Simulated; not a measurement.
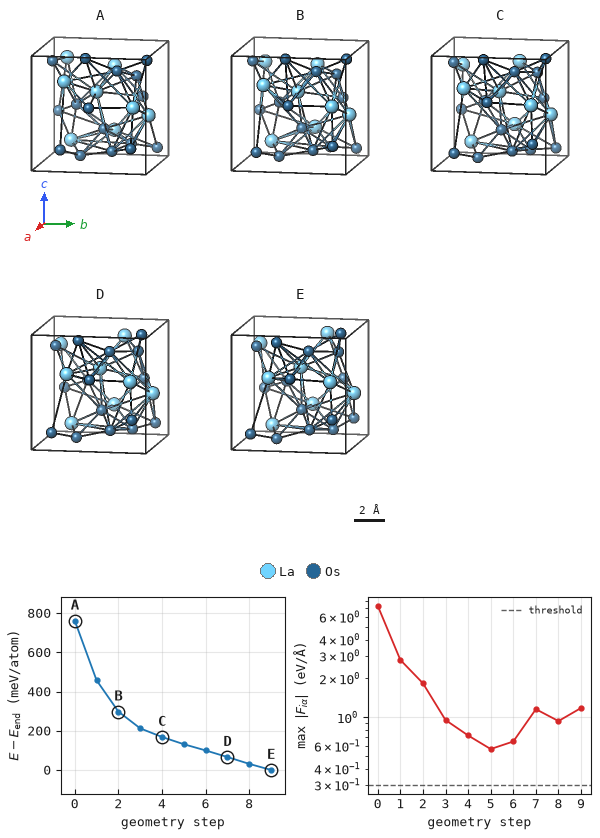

Frames of a relaxation of an amorphous cell of composition LaOs$_{2}$ (coarse preliminary run), marked on the history of the run. A ball-and-stick model of the cell of the calculation, seen slightly off an axis.

Method: DFT PBEsol, scalar-relativistic, plane waves, PAW.

Input file:
```yaml
crystal:
  lattice:
    - [8.0186783188, 0.0, 0.0]
    - [0.0, 8.0186783188, 0.0]
    - [0.0, 0.0, 8.0186783188]
  atoms:
    - { symbol: La, position: [0.1000552013, 0.1336090902, 0.8469306548] }
    - { symbol: La, position: [0.51431879, 0.4718949206, 0.6255741025] }
    - { symbol: La, position: [0.1318160886, 0.5560704911, 0.7930543694] }
    - { symbol: La, position: [0.7872531713, 0.8452168095, 0.5426742555] }
    - { symbol: La, position: [0.4836960056, 0.9218155644, 0.4287361789] }
    - { symbol: La, position: [0.7492263422, 0.2362766904, 0.743814926] }
    - { symbol: La, position: [0.2675825466, 0.2012933438, 0.1587027246] }
    - { symbol: La, position: [0.0566919977, 0.5373843908, 0.2209950777] }
    - { symbol: Os, position: [0.6379981322, 0.6307215291, 0.132048554] }
    - { symbol: Os, position: [0.7358734297, 0.9568537895, 0.9492236246] }
    - { symbol: Os, position: [0.5420106163, 0.3361782685, 0.0706184543] }
    - { symbol: Os, position: [0.7239883066, 0.6937307623, 0.8462221998] }
    - { symbol: Os, position: [0.0918601667, 0.0569396503, 0.3781888752] }
    - { symbol: Os, position: [0.0975558335, 0.7968056857, 0.5282379684] }
    - { symbol: Os, position: [0.9161913572, 0.4830087177, 0.548163006] }
    - { symbol: Os, position: [0.3120074394, 0.7361975099, 0.1493286797] }
    - { symbol: Os, position: [0.8395939614, 0.2182646756, 0.1632671243] }
    - { symbol: Os, position: [0.5065509829, 0.0855574783, 0.8805934108] }
    - { symbol: Os, position: [0.2613864964, 0.2474529924, 0.4679703007] }
    - { symbol: Os, position: [0.3987802209, 0.5140708384, 0.2859419658] }
    - { symbol: Os, position: [0.8946233026, 0.8465514749, 0.2021949863] }
    - { symbol: Os, position: [0.382299775, 0.7968204147, 0.7516039327] }
    - { symbol: Os, position: [0.8355946226, 0.4389816866, 0.9647988616] }
    - { symbol: Os, position: [0.1311177281, 0.9278684071, 0.0929271623] }
basis:
  ecutwfc: 420
kpoints:
  mp_grid: { grid: [1, 1, 1] }
hamiltonian:
  xc: pbesol
scf:
  occupations: { method: gaussian, width: 0.1 }
  convergence: { dr2_threshold: 0.0001 }
output:
  forces: true
  stress: false
  eigenvalues: true
relax:
  adjacent_minimum: "off"
  f_tol: 0.3
  max_steps: 10
```

Command:
```bash
dft run input.yaml --threads 8 --pin off --max-ram 14336MiB --backend cpu --events-out ev --progress --plain --runs-dir out
```

> What happens along the run?

The relaxation stopped without meeting its thresholds, so the last structure isn't shown to be converged. It used up its limit of 10 steps. La6 moves most: 1.22 Å along [0 1 −3]. By element the largest moves are La 1.22 Å, Os 1.11 Å. The cell stays as it was. Some distances before and after: La6–Os10 2.783 → 4.436 Å, La2–Os15 4.837 → 3.334 Å, Os10–Os16 4.154 → 2.731 Å, La2–Os15 (another image) 3.283 → 4.694 Å. New near contacts form: La2–Os15 (4.84 → 3.33 Å), Os10–Os16 (4.15 → 2.73 Å), Os10–Os22 (3.49 → 2.61 Å), Os15–Os19 (3.41 → 2.45 Å). Bond angles that change, for instance: La6–Os15–La8 141.8° → 80.9°, La1–Os15–La3 58.2° → 96.4°, La3–Os15–La6 92.9° → 130.1°. Over 9 geometry steps the energy falls by 761 meV per atom. Largest force component: 7.3 eV/Å at the start, 1.2 eV/Å at the end. From step 0 to 2: La and Os atoms move most (0.33 Å), energy −464 meV per atom. From step 2 to 4: Os19 moves most (0.39 Å), energy −130 meV per atom. From step 4 to 7: La6 moves most (0.51 Å), energy −102 meV per atom. From step 7 to 9: Os15 moves most (0.38 Å), energy −65.9 meV per atom.

| step | E − E(0), meV/atom | largest force component, eV/Å |
| --- | --- | --- |
| 0 | 0.00 | 7.3229 |
| 1 | -304.21 | 2.7876 |
| 2 | -463.74 | 1.8377 |
| 3 | -549.27 | 0.9539 |
| 4 | -593.29 | 0.7243 |
| 5 | -630.27 | 0.5683 |
| 6 | -661.86 | 0.6504 |
| 7 | -695.60 | 1.1568 |
| 8 | -730.42 | 0.9363 |
| 9 | -761.46 | 1.1822 |

Limits of the set-up: the k-point mesh may be coarse for a cell with partly filled bands; the periodic images lie only 8.0 Å apart, so the values are limited by the cell's size.

Timing: the PBEsol relaxation behind this (24 atoms in its input) lasted 20 s of wall time on 8 threads of Arm Neoverse V1, with a peak memory of 0.7 GiB. The host was shared, so the time is rough. The program was a development build.
